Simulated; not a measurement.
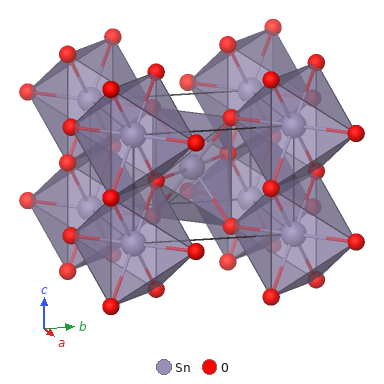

System: substitution (removed Sn, added Ti) in SnO₂. The picture shows the cell.

Structure:
```xyz
6
Lattice="4.8265 0.0000 0.0000 0.0000 4.8284 0.0000 0.0000 0.0000 3.2382" Properties=species:S:1:pos:R:3 pbc="T T T"
Sn    2.4133    2.4142    1.6191
Sn    0.0000    0.0000    0.0000
O     1.4793    1.4809    0.0000
O     3.8926    0.9333    1.6191
O     0.9339    3.8951    1.6191
O     3.3472    3.3475    0.0000
```

Method: charge states of a point defect in a periodic supercell, each relaxed, energies over the elements' standard states with the Fermi level at the host's valence band top, point-charge and potential alignment terms added, no band filling term, levels over that top; plane waves with PAW datasets; energies extrapolated to zero smearing. Level: PBE, allowed.

```csv
setting,value
host atoms in supercell,48
wave cutoff,420 eV
k mesh,2×2×2
occupations,Gaussian
smearing width,0.01 eV
k shift,"(0.5, 0.5, 0.5) (mesh steps)"
start displacement,0 Å
defect kind,substitution
removed element,Sn
added element,Ti
defect place,"(0.5, 0.5, 0.5) (fraction of the host cell vector)"
host gap,0.68 eV
static dielectric xx yy zz,"(14.03, 14.03, 10.9)"
```

Predict the formation energy of each charge state against the Fermi level.

Of the charges run, 0 is the lowest at every Fermi level in the gap, so no transition level between them lies inside it. Of the charges run, the lowest is 0 at the valence band top, 0 at mid-gap and 0 at the conduction band bottom, 0.68 eV higher. With the Fermi level at mid-gap the formation energy is −3.9 eV against the elements' standard states.

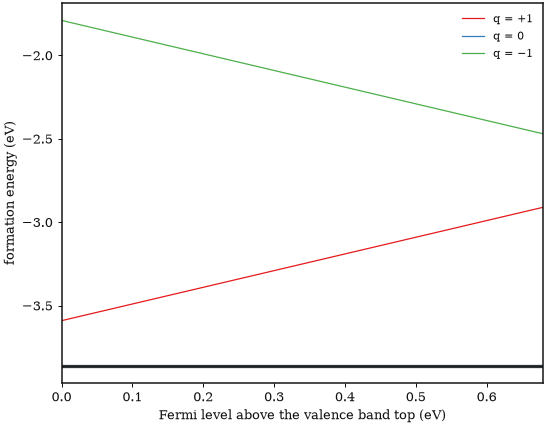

The thick line follows the lowest charge state; the axis spans the host's computed gap.

Note: charged cell in a neutralising background; coarse k mesh; fractional moment from partly filled bands; narrow smearing for a metal; potential alignment in doubt; small supercell; starting moments lost; symmetry that the supercell leaves at the site kept.

Wall-clock times with 48 atoms in the input: PBE single point, 14 s on 4 threads of Arm Neoverse V1; PBE relaxation (3 runs), 3.7 to 5.4 min each on 4 threads (processor not recorded). Launch command: `dft run input.yaml --threads 4 --pin off --max-ram 6144MiB --backend cpu --events-out ev --progress --plain --runs-dir out`. This isn't a like-for-like benchmark. Some machines were shared with other jobs. The program was a development build.
